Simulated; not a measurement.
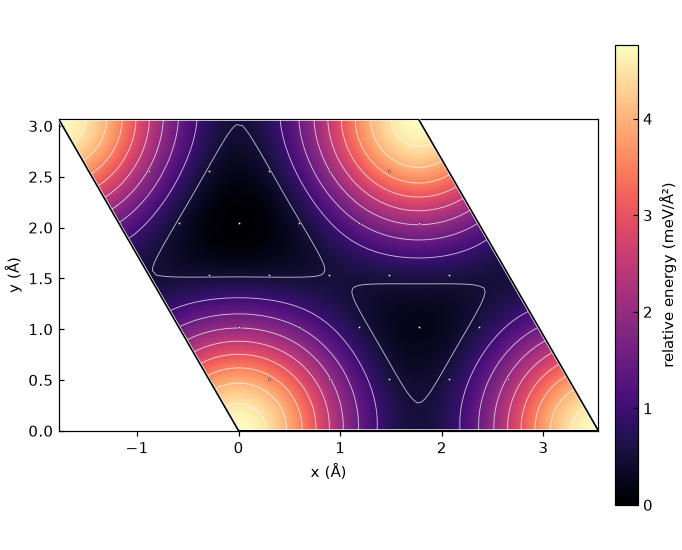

A bilayer of two PtS₂ sheets (1T type) (6 atoms in the cell). 
- The upper layer of a bilayer is slid over the lower one; relaxed at each slide: nothing; the origin of the map has S4 above S3; the distance between the facing planes is held at 3.44 Å.
- Places are given modulo a cell vector. The map is drawn in real space over the plane of the slide.
- The scan uses a 6 × 6 grid; 10 points were computed and 26 follow by symmetry.
- Energies are in meV/Å², from the lowest grid point.
- At a held distance the lowest stacking need not be the one that binds best once the distance relaxes.
- The calculation used DFT PBE+D3(BJ), scalar-relativistic, plane waves, PAW. Settings: cutoff 420 eV, k-mesh 9×9×1, gaussian smearing 0.05 eV, no spin polarisation.

The picture shows a smooth colour map with a few white contour lines, dots at the grid points, the outline of one cell of the plane. Between grid points the surface is interpolated.

The lowest grid point is at (2/6, 4/6) of the cell vectors. There is a further well near (4/6, 2/6) of the cell vectors (0.22 meV/Å² above the lowest at that grid point). The highest grid point, (0/6, 0/6) of the cell vectors, lies 4.76 meV/Å² above the lowest. On the interpolated surface the easiest way out of the lowest well to the well at (4/6, 2/6) of the cell vectors passes a barrier of about 0.52 meV/Å². Facing atoms of the upper layer at the lowest point: S above S of a deeper plane, the Pt behind them above Pt; at the highest: S above S, the Pt behind them above S.

The scan is repeated with relaxation at each point (the heights of all atoms); all else is set up alike. 

What will the new map look like?

Answer. The lowest place stays at (2/6, 4/6) of the cell vectors. The span from the lowest to the highest grid point grows from 4.76 to 16.15 meV/Å². The easiest pass out of the lowest well goes from about 0.52 to about 7.8 meV/Å² on the interpolated surfaces. Higher wells of the new map: (4/6, 2/6) of the cell vectors, 7.12 meV/Å² up (that grid point lay 0.22 meV/Å² up before). In the new map: facing atoms of the upper layer at the lowest point: S above S of a deeper plane, the Pt behind them above Pt; at the highest: S above S, the Pt behind them above S. The relaxed distance between the facing planes is 2.36 Å at the lowest and 3.50 Å at the highest point.

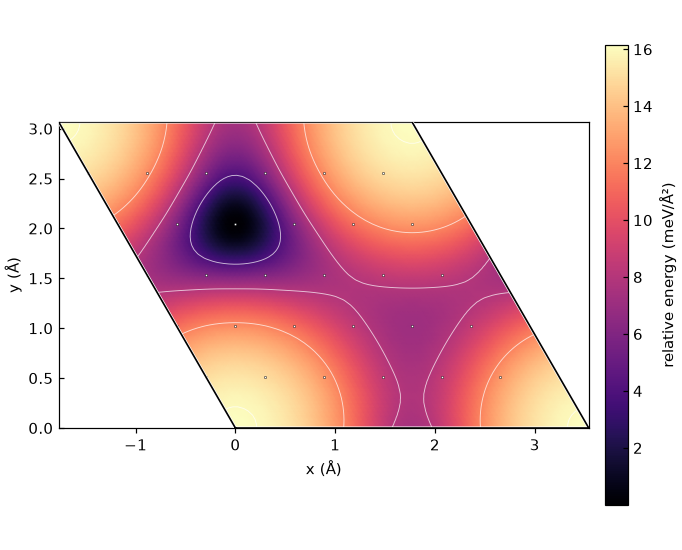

The map after the change, on a colour scale of its own. The picture shows a smooth colour map with a few white contour lines, dots at the grid points, the outline of one cell of the plane. Between grid points the surface is interpolated.

PAW datasets: the set soft_1.

Cost: of two timed runs behind this (inputs of 6 atoms), the shorter took 4.7 min of wall time and the longer 23 min, on one thread of Arm Neoverse V1 or Arm Neoverse V2. Launch command: `dft run input.yaml --threads 1 --pin off --max-ram 3072MiB --backend cpu --events-out ev --progress --plain --runs-dir out`. The hosts were shared, so the times are rough. The program was a development build.
